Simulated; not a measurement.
# LiFeP: what the electrons do

Space group Cmcm; not relaxed (largest force 0.4 eV/Å); the calculation finds a residual pressure of about −4 GPa at this fixed cell; computed without spin polarisation. The cell comes from a database of computed structures, not from a measurement.

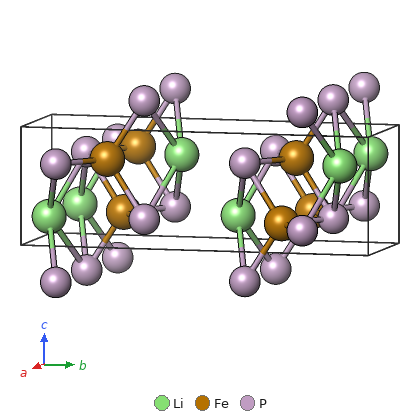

The conventional cell.

The calculation's input:

```
crystal:
  lattice:
    - [3.686136, 0.0, 0.0]
    - [0.0, 0.0, -3.753639]
    - [-1.843068, 5.674419, 0.0]
  atoms:
    - { symbol: Li, position: [0.918773, 0.25, 0.837546] }
    - { symbol: Li, position: [0.081227, 0.75, 0.162454] }
    - { symbol: Fe, position: [0.248752, 0.25, 0.497504] }
    - { symbol: Fe, position: [0.751248, 0.75, 0.502496] }
    - { symbol: P, position: [0.644851, 0.25, 0.289702] }
    - { symbol: P, position: [0.355149, 0.75, 0.710298] }
basis:
  ecutwfc: 420
  fft_grid_basis: typed
kpoints:
  mp_grid: { grid: [10, 10, 10] }
hamiltonian:
  xc: pbesol
  pseudopotentials: { kind: paw }
scf:
  occupations: { method: gaussian, width: 0.05 }
output:
  forces: true
  stress: true
  eigenvalues: true
  bader: true
  write_density: true
  volumetric_format: npy
  elf: true
```

Command:

```sh
dft run input.yaml --threads 2 --pin off --max-ram 4096MiB --backend cpu --events-out ev --progress --plain --runs-dir out
```

The picture shows the conventional cell (a = 3.69 Å, b = 11.35 Å, c = 3.75 Å, α = 90.00°, β = 90.00°, γ = 90.00°).

Method: DFT PBEsol, scalar-relativistic, plane waves, PAW.

Core electrons are frozen (PAW), so the maps are meaningful between the atoms, not at the nuclei.

Part 1: Bonding charge

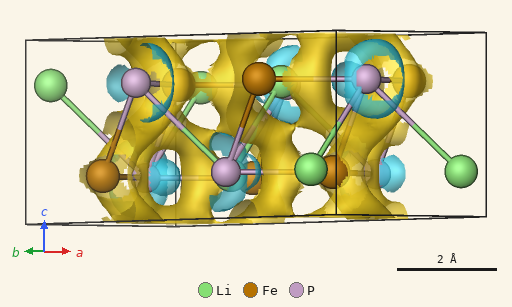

Density of the crystal less the sum of free-atom densities: yellow surfaces at +0.03 and cyan ones at −0.03 e/Å³, in the conventional cell seen at an oblique angle (the regions close to the nuclei are left out). Cores are masked to 0.8 Å (Li), 0.9 Å (Fe) and 0.8 Å (P).

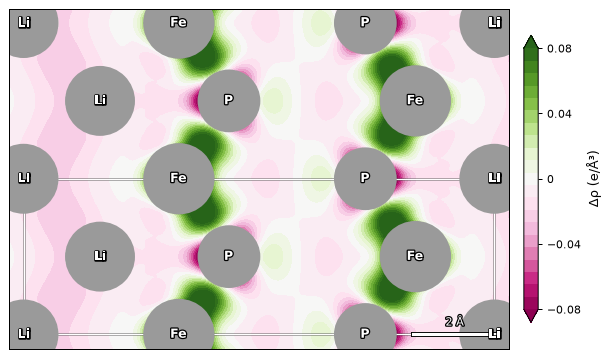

The same field as a map on the (100) plane of the conventional cell, with grey discs over the atomic cores.

> Where does charge go when the atoms form this crystal?

Fe–P (2.19 Å): Δρ is +0.11 e/Å³ at the midpoint.
- Fe–Fe (2.63 Å): Δρ is +0.03 e/Å³ at the midpoint (this contact isn't in the plane drawn).
- Li–Li (2.63 Å): Δρ is −0.02 e/Å³ at the midpoint.
- Fe–Li (2.67 Å): Δρ is −0.013 e/Å³ at the midpoint.
- Over the whole cell, outside the masked cores, the largest gain lies at the edge of the masked core of Fe, and the largest loss lies at the edge of the masked core of P.
- The rearranged charge, half the integral of |Δρ|, is about 0.14 e an atom.
- Bader charges: Li +0.85, Fe +0.07 and P −0.92 e.

Part 2: One group of states

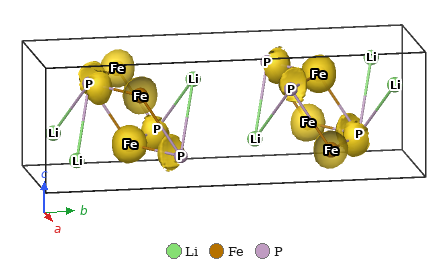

Density of the Kohn–Sham states from −6.0 to −4.0 eV about the Fermi level (the lower third of the occupied valence band), scaled to one electron a cell: yellow surface at 0.03 1/Å³, in the conventional cell seen slightly off an axis.

> Which atoms and orbitals make up these states?

Projected on a minimal set of atomic orbitals (Löwdin), they are P 3p (60 %) and Fe 3d (25 %).
In space (atomic cells sized by Bader volumes) the density divides as P about 65 %, Fe about 30 % and Li little.

Part 3: Taking out a sublattice

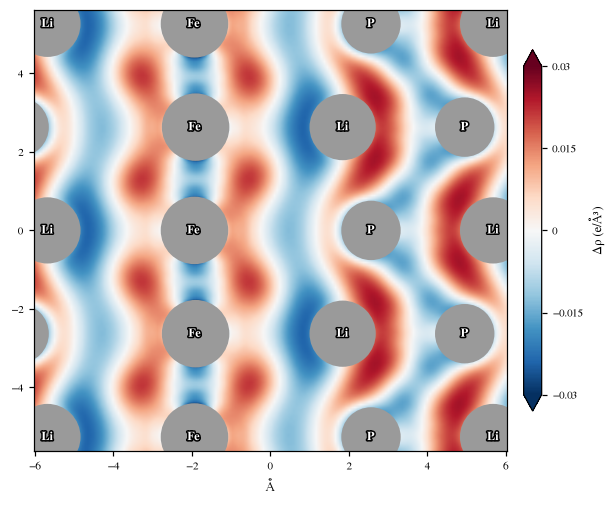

Density of the crystal less the densities of its Li sublattice and of the rest (Fe and P), each computed alone with the atoms in place (the rest with spin, the Li sublattice without): a map on the (101) plane of the conventional cell, with grey discs over the atomic cores. Cores are masked to 0.8 Å (Li), 0.9 Å (Fe) and 0.8 Å (P).

> What does the difference density show?

Over the whole cell, outside the masked cores, the largest gain lies at the edge of the masked core of Fe, and the largest loss, 0.03 e/Å³, lies 1.3 Å from a lithium nucleus.
- About 0.2 e is rearranged for each Li atom.
- By Bader's partition Li carries +0.85 e, so it gives electrons to the rest.

> How much energy binds the Li sublattice to the rest, with both frozen?

E(crystal) − E(Li sublattice) − E(rest) is −2.1 eV for each Li atom (negative: bound). The references are the frozen sublattices, not the elements, so this isn't a formation energy. A moment in a sublattice run without spin would make it less negative.

Part 4: Moving an atom

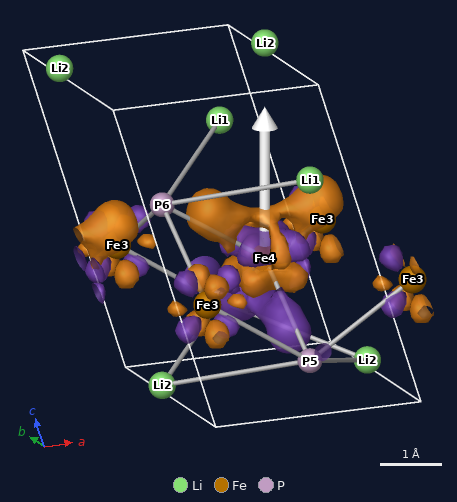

Fe4 was moved by 0.05 Å along [1 0 2] in the axes of the cell drawn (arrow, not to scale). Change of the density less the rigid motion of the neutral atom's own density: orange surfaces at +0.008 and purple ones at −0.008 e/Å³, in the cell of the calculation (origin moved) seen at an oblique angle.

Not relaxed before the move (largest force component 0.4 eV/Å).

> Describe the electronic response.

About 0.07 e is rearranged in the cell. Outside the cores the largest gain, 0.015 e/Å³, lies 1.0 Å from an iron nucleus and 1.2 Å from a phosphorus one, and the largest loss, 0.014 e/Å³, lies 1.0 Å from an iron nucleus and 1.4 Å from a phosphorus one.

> How much does the computed force on the atom change?

The force on it changes by 0.57 eV/Å along the move, against it: a stiffness of about 11 eV/Å² for this sublattice shift.

Part 5: Change of volume

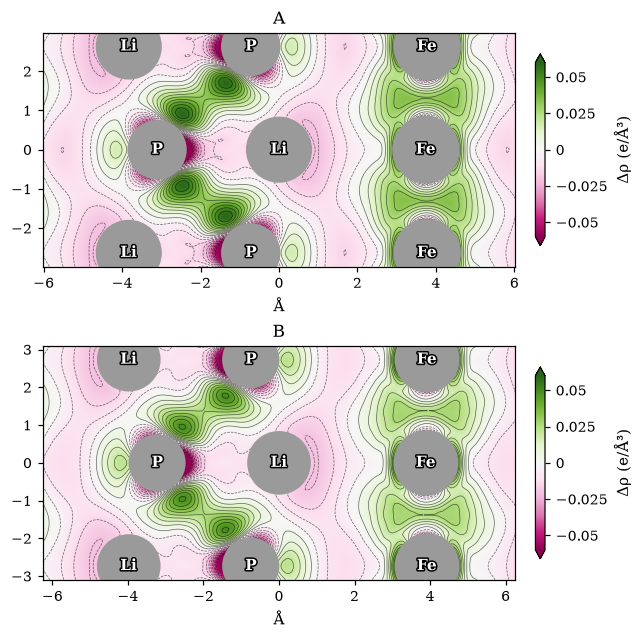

LiFeP: deformation density on the (101) plane of the conventional cell at two volumes, with the same fractional coordinates and one colour scale. Grey discs cover the cores.

> Which panel is the larger cell, by how much, and what changes?

B is the larger cell: B has 112 % of the volume of A.
- From A to B, Fe–Fe goes from 2.63 to 2.73 Å, and Δρ at its midpoint from +0.032 to +0.026 e/Å³.
- The pressure is −4 GPa in A and −14 GPa in B.
- Bader charges in A: Li +0.85, Fe +0.07 and P −0.92 e; in B: Li +0.86, Fe +0.12 and P −0.99 e.
- The rearranged charge is 0.14 e an atom in A and 0.13 e in B.
- The scaled cell isn't relaxed: forces reach 1.5 eV/Å.

Part 6: Putting it together

Charge passes from Li (Pauling electronegativity 0.98, the largest loss an atom) to P (2.19, the largest gain), the direction that the scale predicts; the Bader charges fall short of whole formal charges, as they usually do. The two pressures give a mean stiffness −ΔP/Δln V of about 88 GPa over this range, with the atoms held at their fractional positions.

Run times: 78 s (base cell), 22 s (state densities), 110 s (the rest), 40 s (sublattice Li), 81 s (moved atom) and 73 s (scaled cell), on 2 threads of Arm Neoverse N1 (shared host).
